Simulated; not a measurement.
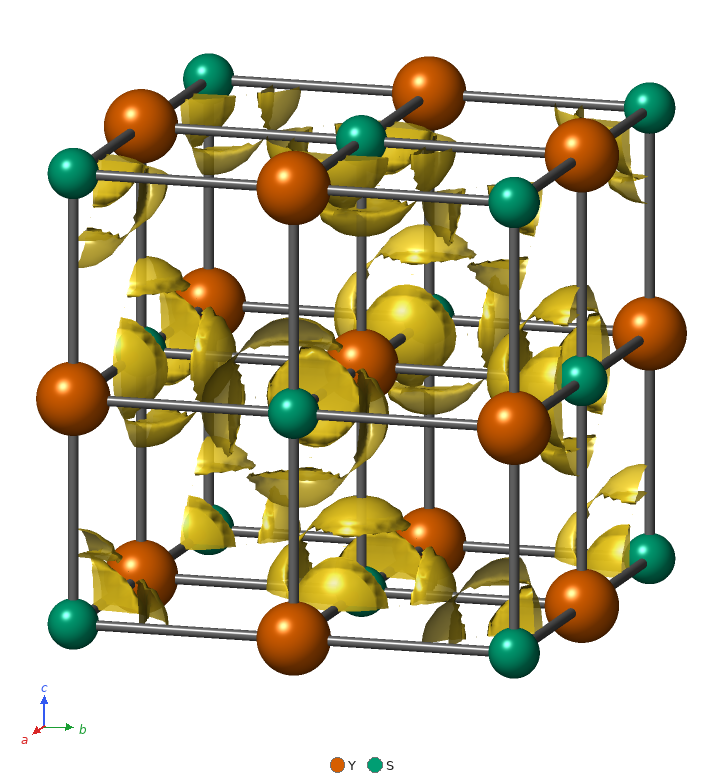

*YS. Deformation density (self-consistent density less superposed neutral spherical atoms): yellow surfaces at +0.04, none at −0.04 e/Å³, in the conventional cell seen slightly off an axis (the regions close to the nuclei are left out). Cores are masked to 1.0 Å (Y) and 0.7 Å (S).*

Space group Fm-3m; the calculation finds a residual pressure of about 2 GPa at this fixed cell.

Level of theory: DFT PBE, scalar-relativistic, plane waves, PAW.

The plotted fields are those of the smooth pseudo-waves, so they aren't physical inside the PAW spheres.

> Where does charge go when the atoms form this crystal?

S–Y (2.74 Å): Δρ is +0.018 e/Å³ at the midpoint, so little or no bond charge builds up halfway. Over the whole cell, outside the masked cores, the largest gain, 0.05 e/Å³, lies 1.0 Å from a sulfur nucleus, and the largest loss, 0.02 e/Å³, lies 1.3 Å from an yttrium nucleus. In all about 0.17 e an atom is rearranged against the free atoms. Bader charges: Y +1.65 and S −1.65 e.

> Does the calculation give a gap?

It is metallic at this level of theory.

Run time: 8.8 s on 1 thread of Arm Neoverse V2 (shared host), peak memory 0.31 GiB.
